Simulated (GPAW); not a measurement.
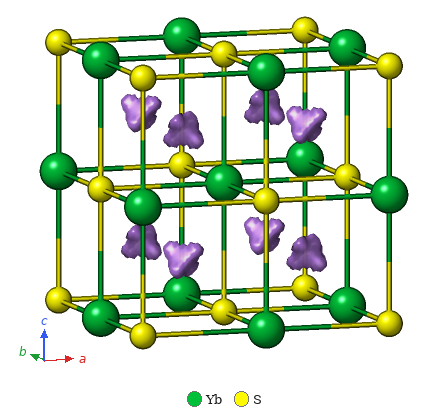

Bond-valence mismatch map for Li+ in YbS (Fm-3m, No. 225): the purple surface encloses the points where |V − 1| < 0.6 v.u. (1×1×1 cells, view slightly off an axis). Pale faces close the region where the drawn box cuts it.

At each point the valence sum V of a Li+ ion is computed from the anions within 5 Å (s = exp((R0 − d)/b), R0 fitted to published crystal structures with b = 0.37 Å; R0: Li+–S 1.950 Å). Points too close to the other cations are excluded (2.2 Å from Yb). Li+ is a guest here, not part of the formula. This is an empirical screen for pathways, not an energy calculation.

Origin of the cell: an entry of the Crystallography Open Database, as set up for an electronic-structure calculation.

```
CELL_PARAMETERS angstrom
5.67700 0.00000 0.00000
0.00000 5.67700 0.00000
0.00000 0.00000 5.67700
ATOMIC_POSITIONS crystal
Yb 0.50000 0.00000 0.00000
S 0.00000 0.00000 0.00000
Yb 0.50000 0.50000 0.50000
S 0.00000 0.50000 0.50000
Yb 0.00000 0.00000 0.50000
S 0.50000 0.00000 0.50000
Yb 0.00000 0.50000 0.00000
S 0.50000 0.50000 0.00000
```

How are the low-mismatch regions connected?

Answer. No path at this level: the regions are isolated pockets that do not connect across cells.

At which mismatch do paths open?

Answer. No path opens below 0.7 v.u. These are grid estimates, good to about 0.1 v.u.

Cost: the PBE single point behind this (2 atoms in its input) took 81 s of wall time on one thread of Intel Xeon 6975P-C (Granite Rapids). The host was shared with other jobs, which can slow a run.
